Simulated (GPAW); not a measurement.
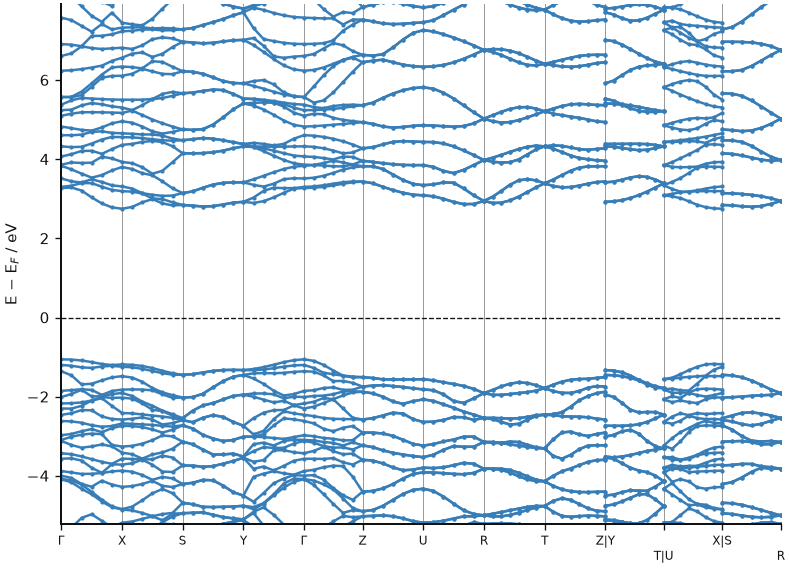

Write a caption that states what the plot shows.

Band structure of ZrO2, space group Pca2_1, 12 atoms in the cell (a = 5.26 Å, b = 5.07 Å, c = 5.08 Å, α = 90.00°, β = 90.00°, γ = 90.00°). Method: PBEsol, PAW data sets generated in the run's folder for this functional, no spin polarisation, no spin-orbit coupling, 4×4×4 k mesh, 800 eV cutoff, Fermi-Dirac smearing of 0.05 eV (GPAW 26.7.0). Energies are counted from the Fermi level.

The bands leave a gap. The gap along this path is 3.81 eV and indirect, from the valence-band top at Γ to the conduction-band bottom at X; the smallest direct gap is 3.93 eV, between U and X. At S the lowest conduction band lies only 0.10 eV higher. The top valence level at Γ is a single band, not degenerate (spin aside). The next level lies only 0.14 eV lower. The top valence band spans 0.9 eV and the lowest conduction band 0.7 eV. The direct gaps are 4.64 eV at U, 4.25 eV at Y and 4.33 eV at Γ.

LDA, GGA and most meta-GGA functionals understate gaps. The usual form of ZrO2 is monoclinic. In reduced coordinates of the cell that was run, X is (0, 0.5, 0), S is (0, 0.5, 0.5), Y is (0, 0, 0.5), Z is (0.5, 0, 0), U is (0.5, 0.5, 0), R is (0.5, 0.5, 0.5) and T is (0.5, 0, 0.5).
